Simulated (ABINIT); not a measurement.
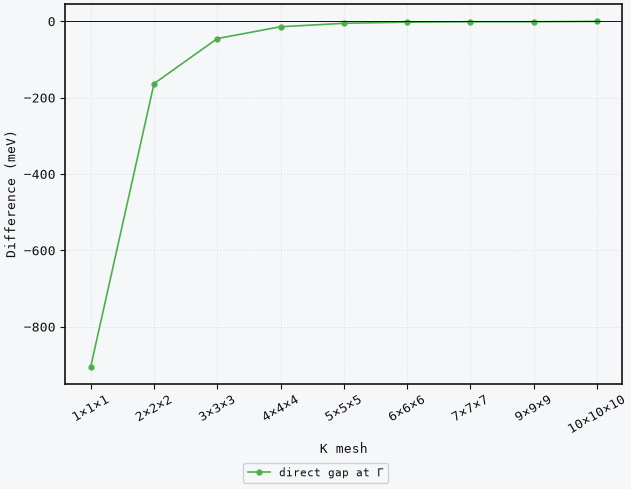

Gaps of zincblende CdS, space group F-43m (No. 216), 2 atoms in the primitive cell (cubic a = 5.833 Å) as the k mesh is raised, all else fixed. The plot shows differences from the last run. Method: PBEsol, PseudoDojo NC SR PBEsol v0.4 stringent, no spin polarisation, no spin-orbit coupling, 1633 eV cutoff (ABINIT).

### Which k mesh is enough for 10 meV?

The direct gap at Γ starts −904 meV from the last run and stays within 10 meV of it from 5×5×5 on.

```csv
k mesh,direct gap at Γ (eV)
1×1×1,0.101
2×2×2,0.842
3×3×3,0.960
4×4×4,0.991
5×5×5,1.000
6×6×6,1.003
7×7×7,1.004
9×9×9,1.004
10×10×10,1.005
```

LDA, GGA and most meta-GGA functionals understate gaps. The usual form of CdS is wurtzite, though both occur.

Timing: 9 timed runs behind this (PBEsol single point; inputs of 2 atoms) took 8 s to 4.2 min of wall time each (median 56 s), on one thread of Arm Neoverse V1. Launch command: `abinit run.abi > log 2>&1`. The hosts were shared, so the times are rough.
